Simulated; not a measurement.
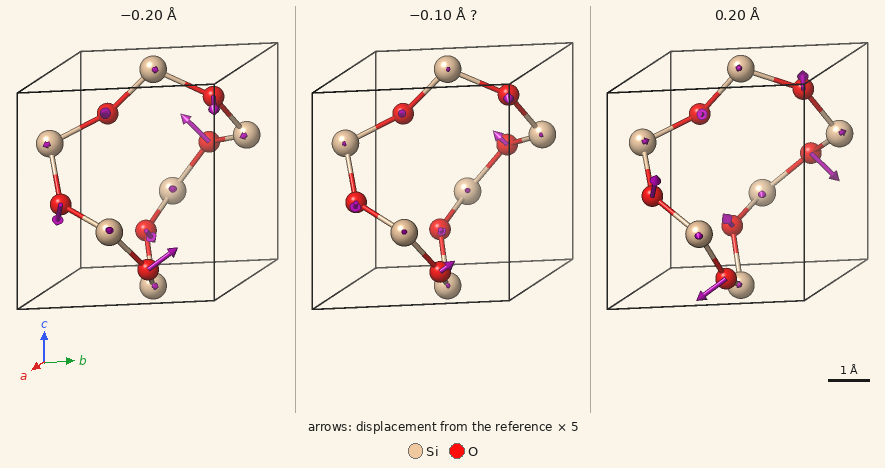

Energy scan for crystalline SiO₂ (P3_221), in which a normal mode at the zone centre (one arbitrary combination within a set of 2 degenerate modes) is frozen in with the cell fixed, the amplitude being the largest displacement of an atom. A ball-and-stick model of the cell of the calculation, seen slightly off an axis. Purple arrows: displacements from the reference.

The calculation used DFT PBE+D3(BJ), scalar-relativistic, plane waves, PAW. Settings: plane-wave cutoff 420 eV; k-point mesh 6 × 6 × 4; occupations gaussian; smearing width 0.05 eV; no spin polarisation. Energies (free energies at the smearing named) are counted from the relaxed crystal.

| largest displacement (Å) | energy change (meV/cell) |
| --- | --- |
| −0.200 | 82.7 |
| −0.150 | 44.4 |
| −0.100 | ? |
| −0.050 | 4.7 |
| 0.000 | 0.0 |
| 0.050 | 4.7 |
| 0.100 | 19.4 |
| 0.150 | 45.6 |
| 0.175 | 63.7 |
| 0.200 | 85.6 |

**Estimate the missing energy from the other rows, and compare with the calculation.**

A straight line between the two neighbours gives 24.6 meV/cell. A cubic through the four nearest rows (−0.200, −0.150, −0.050, 0.000) gives, with Lagrange weights, (−0.1667)(82.7) + (0.6667)(44.4) + (0.6667)(4.7) + (−0.1667)(0.0) = 18.9 meV/cell. The calculation gives 19.1 meV/cell, so the cubic is 0.2 meV/cell too low and the straight line 5.5 meV/cell too high, as the curve bends upwards here.

The whole profile:

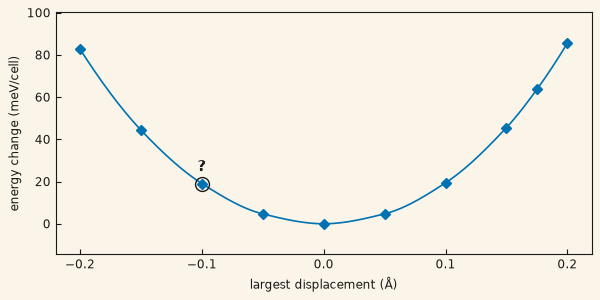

Wall-clock times, where recorded: PBE+D3(BJ) single point (10 runs, 9 atoms), 2.5 to 5.5 s each; PBE+D3(BJ) phonon run, 48 s. They ran on 2 threads of Intel Xeon 6975P-C (Granite Rapids). Launch command: `dft run input.yaml --threads 2 --pin off --max-ram 5120MiB --backend cpu --events-out ev --progress --plain --runs-dir out`. The times give a sense of scale, and aren't a controlled comparison. The hosts were shared, so the times are rough. The program was a development build.
